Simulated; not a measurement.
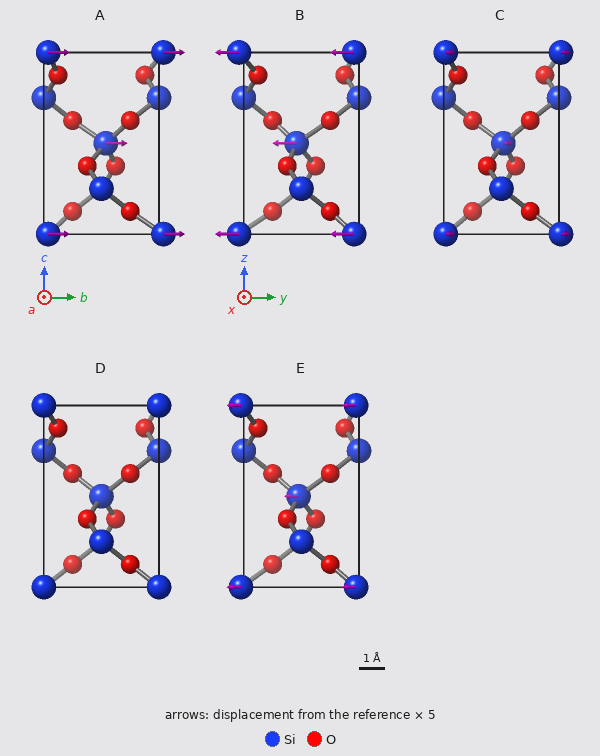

A scan of solid SiO2 (I-42d): a Si atom (one in each cell of 6 atoms) is moved along Cartesian [0 1 0], all else fixed. The picture is a ball-and-stick view of the conventional cell (2 times the calculation's cell), seen along the a axis. Purple arrows: displacements from the reference. Lengths and directions refer to the drawn axes.

All numbers below come from an electronic-structure code, DFT PBE, scalar-relativistic, plane waves, PAW. Set-up: plane-wave cutoff 420 eV; k-point mesh 8 × 8 × 8; occupations gaussian; smearing width 0.05 eV; no spin polarisation. Energies (free energies at the smearing named) are counted from the cell as listed in its source, which wasn't relaxed.

Order these geometries by energy, lowest first.

Lowest first: D (the displacement 0.00 Å, 0 meV/cell), C (the displacement 0.08 Å, 139 meV/cell), E (the displacement −0.12 Å, 314 meV/cell), A (the displacement 0.18 Å, 707 meV/cell), B (the displacement −0.20 Å, 874 meV/cell). Over the whole scan: the lowest computed point lies at the displacement 0.00 Å (0 meV/cell). At the ends of the scan the energy is 874 meV/cell (−0.20 Å) and 874 meV/cell (0.20 Å). The curvature at zero is about 43 eV/Å². The well is symmetric. At the highest point the shortest interatomic distance is 1.48 Å, against 1.62 Å in the reference. The distortion takes the space group from I-42d to P1.

Cost: 10 of the runs behind this (PBE single point; inputs of 6 atoms) needed 4.5 to 29 s of wall time each (median 20 s), on 2 threads of Arm Neoverse V2. Launch command: `dft run input.yaml --threads 2 --pin off --max-ram 5120MiB --backend cpu --events-out ev --progress --plain --runs-dir out`. The hosts were shared, and the program was a development build.
